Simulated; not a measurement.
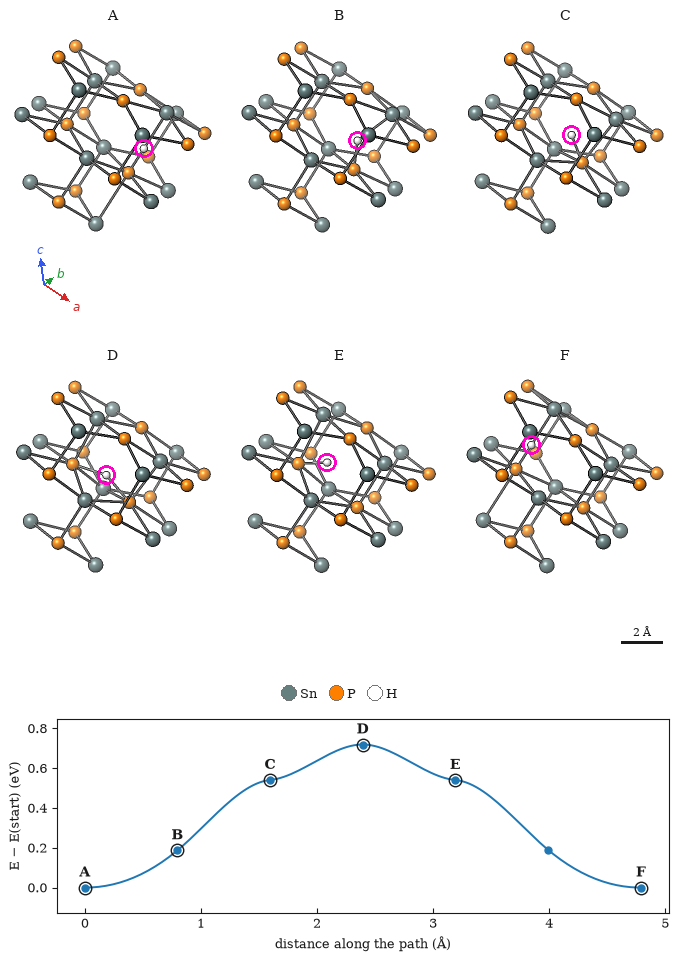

NEB run on a defect cell of composition Sn8P8H (17 atoms in the cell). Images are numbered from 0 (start) to 6 (end). Frames A to F are images 0, 1, 2, 3, 4, 6. A ball-and-stick model of the atoms within 5.5 Å of the middle of the path, seen slightly off an axis. The moving atom is ringed, with any periodic copies. Bonds to atoms that aren't drawn are left out.

Computed with DFT PBE, scalar-relativistic, plane waves, PAW.

Input file:
```yaml
crystal:
  lattice:
    - [0.0, 7.7315784409, 0.0]
    - [7.7315784409, 0.0, 0.0]
    - [-3.8657892205, -3.8657892205, -6.1044293252]
  atoms:
    - { symbol: Sn, position: [0.0568083527, 0.056844834, 0.1133764075] }
    - { symbol: Sn, position: [-0.0009046018, 0.4991342456, -0.0020421427] }
    - { symbol: Sn, position: [0.4991081618, -0.0008417697, -0.0020279412] }
    - { symbol: Sn, position: [0.0010422009, 0.0010897446, 0.5037531962] }
    - { symbol: Sn, position: [0.5079993407, 0.5079663821, 0.0157048333] }
    - { symbol: Sn, position: [0.0009898447, 0.5030867679, 0.5037585219] }
    - { symbol: Sn, position: [0.5031543084, 0.0010219949, 0.5038735844] }
    - { symbol: Sn, position: [0.5030567203, 0.5031162798, 0.5037022049] }
    - { symbol: P, position: [0.2836343377, 0.2835195917, 0.5667406803] }
    - { symbol: P, position: [0.284245775, 0.7842757081, 0.5681893269] }
    - { symbol: P, position: [0.7841834597, 0.2842509734, 0.5681613366] }
    - { symbol: P, position: [0.2854723237, 0.2855205532, 0.0701546984] }
    - { symbol: P, position: [0.7598483809, 0.7597658162, 0.5192400576] }
    - { symbol: P, position: [0.2856388008, 0.7849780051, 0.0703163102] }
    - { symbol: P, position: [0.7850101553, 0.2854502514, 0.0701707147] }
    - { symbol: P, position: [0.7849079404, 0.7849649823, 0.0701617239] }
    - { symbol: H, position: [0.8795031333, -0.120889411, 0.7584569746] }
basis:
  ecutwfc: 420
  xc_grid: 2
kpoints:
  mp_grid: { grid: [4, 4, 4], shift: [0.0, 0.0, 0.0] }
hamiltonian:
  xc: pbe
scf:
  occupations: { method: gaussian, width: 0.1 }
output:
  forces: true
neb:
  images: 5
  f_tol: 0.05
  max_iterations: 70
  order_check: false
  final_atoms:
    - { symbol: Sn, position: [-0.0008918382, -0.0008417697, -0.0020279412] }
    - { symbol: Sn, position: [0.0079993407, 0.5079663821, 0.0157048333] }
    - { symbol: Sn, position: [0.5568083527, 0.056844834, 0.1133764075] }
    - { symbol: Sn, position: [0.0031543084, 0.0010219949, 0.5038735844] }
    - { symbol: Sn, position: [0.4990953982, 0.4991342456, -0.0020421427] }
    - { symbol: Sn, position: [0.0030567203, 0.5031162798, 0.5037022049] }
    - { symbol: Sn, position: [0.5010422009, 0.0010897446, 0.5037531962] }
    - { symbol: Sn, position: [0.5009898447, 0.5030867679, 0.5037585219] }
    - { symbol: P, position: [0.2841834597, 0.2842509734, 0.5681613366] }
    - { symbol: P, position: [0.2598483809, 0.7597658162, 0.5192400576] }
    - { symbol: P, position: [0.7836343377, 0.2835195917, 0.5667406803] }
    - { symbol: P, position: [0.2850101553, 0.2854502514, 0.0701707147] }
    - { symbol: P, position: [0.784245775, 0.7842757081, 0.5681893269] }
    - { symbol: P, position: [0.2849079404, 0.7849649823, 0.0701617239] }
    - { symbol: P, position: [0.7854723237, 0.2855205532, 0.0701546984] }
    - { symbol: P, position: [0.7856388008, 0.7849780051, 0.0703163102] }
    - { symbol: H, position: [0.3795031333, -0.120889411, 0.7584569746] }
```

Command:
```bash
dft run input.yaml --threads 4 --pin off --max-ram 8192MiB --backend cpu --events-out ev --progress --plain --runs-dir out
```

Question: What happens along the path, and what is the barrier?

Answer: The two ends have the same energy, and the highest point, image 3, lies 0.72 eV above the start. The H atom travels furthest, 3.87 Å from end to end, along −a, on a path that bends up to 0.50 Å away from the straight line. At the highest image its nearest neighbour (P) is 1.77 Å away, against 1.46 Å at the start, and the surrounding atoms stand up to 0.40 Å off the mean of their end positions. Breaking: H–P (1.46 → 4.04 Å). Forming: H–P (4.04 → 1.46 Å). The band converged in 8 iterations. The largest component of the band force went from 1.1 to 0.036 eV/Å. The climbing image converged on the top of the path. Its curvatures weren't checked.

Limits of the set-up: the periodic images lie only 7.7 Å apart, so the values are limited by the cell's size.

Run time: the PBE path search behind this (17 atoms in its input) took 18 min on 4 threads of Intel Xeon Platinum 8488C (Sapphire Rapids), with a peak memory of 5 GiB. The host was shared, and the program was a development build.
